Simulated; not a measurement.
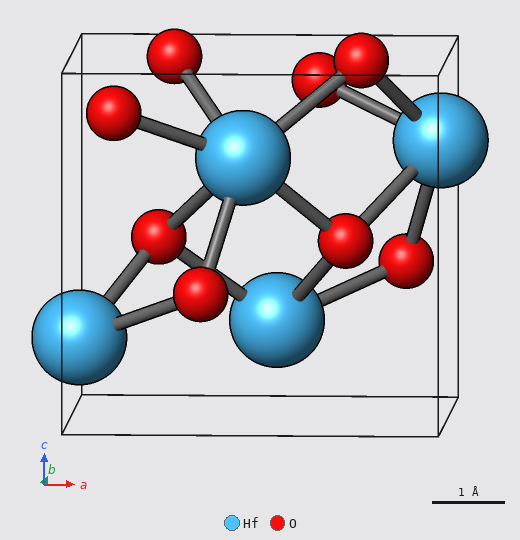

This is solid HfO$_{2}$ (set up in Pca2_1). Style: ball-and-stick. Shown: the cell of the calculation, from a free direction.

Method: DFT PBE, scalar-relativistic, plane waves, PAW. Settings: plane-wave cutoff 420 eV; k-point mesh 4 × 6 × 6; occupations gaussian; smearing width 0.02 eV; no spin polarisation.

Change: The volume is changed by −6.0 %. The cell's shape and the atoms are relaxed at that volume.

The input:
```yaml
crystal:
  lattice:
    - [5.1824334642, 0.0, 0.0]
    - [0.0, 4.9715381812, 0.0]
    - [0.0, 0.0, 4.9941950686]
  atoms:
    - { symbol: Hf, position: [0.0327784892, 0.2676885223, 0.2430770951] }
    - { symbol: Hf, position: [0.4672215108, 0.2676885223, 0.7430770951] }
    - { symbol: Hf, position: [0.5327784892, 0.7323114777, 0.2430770951] }
    - { symbol: Hf, position: [0.9672215108, 0.7323114777, 0.7430770951] }
    - { symbol: O, position: [0.3696076827, 0.0734356492, 0.3778107064] }
    - { symbol: O, position: [0.1303923173, 0.0734356492, 0.8778107064] }
    - { symbol: O, position: [0.7353468113, 0.4582762615, 0.4921121985] }
    - { symbol: O, position: [0.7646531887, 0.4582762615, 0.9921121985] }
    - { symbol: O, position: [0.2646531887, 0.5417237385, 0.9921121985] }
    - { symbol: O, position: [0.2353468113, 0.5417237385, 0.4921121985] }
    - { symbol: O, position: [0.8696076827, 0.9265643508, 0.3778107064] }
    - { symbol: O, position: [0.6303923173, 0.9265643508, 0.8778107064] }
basis:
  ecutwfc: 420
kpoints:
  mp_grid: { grid: [4, 6, 6] }
hamiltonian:
  xc: pbe
scf:
  occupations: { method: gaussian, width: 0.02 }
output:
  forces: true
  stress: true
  eigenvalues: true
relax:
  adjacent_minimum: "off"
  f_tol: 0.01
  max_steps: 30
  cell: { stress_tol: 0.1, fix: [volume] }
```

Launched with:
```bash
dft run input.yaml --threads 2 --pin off --max-ram 5120MiB --backend cpu --events-out ev --progress --plain --runs-dir out
```

Predict the response.

The energy rises by 28.8 meV per atom. Pressure: 0.0 GPa before, 14.2 GPa after. The gap on the k-mesh goes from 4.37 to 4.56 eV. Cell: a 5.294 → 5.190 Å (−2.0 %), b 5.069 → 4.974 Å (−1.9 %), c 5.101 → 4.984 Å (−2.3 %). Volume −6.0 %. The largest moves relative to the cell, 0.10 Å, are those of O5, O6, O11 and O12. O12 goes roughly along [−1 −1 −1]. By element the largest moves are O 0.10 Å, Hf 0.03 Å. Among the bonded contacts that change: Hf–O 2.280 → 2.170 Å, Hf–O 2.259 → 2.201 Å, Hf–O 2.153 → 2.102 to 2.147 Å, Hf–O 2.131 → 2.103 Å. The space group stays Pca2_1 (No. 29).

Drawn alike, the variant:

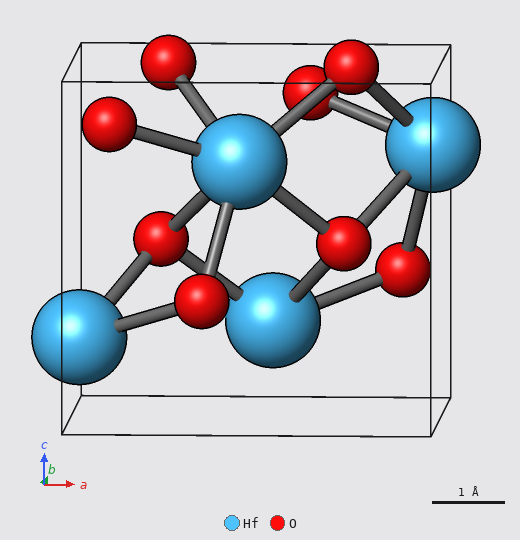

Wall time of the runs with 12 atoms in the input: PBE cell relaxation, 2.1 min on 2 threads of Intel Xeon Platinum 8488C (Sapphire Rapids); PBE fixed-volume relaxation, 5.3 min on 2 threads of Intel Xeon at 2.5 GHz (Skylake/Cascade Lake). The times give a sense of scale, and aren't a controlled comparison. The hosts were shared, and the program was a development build.
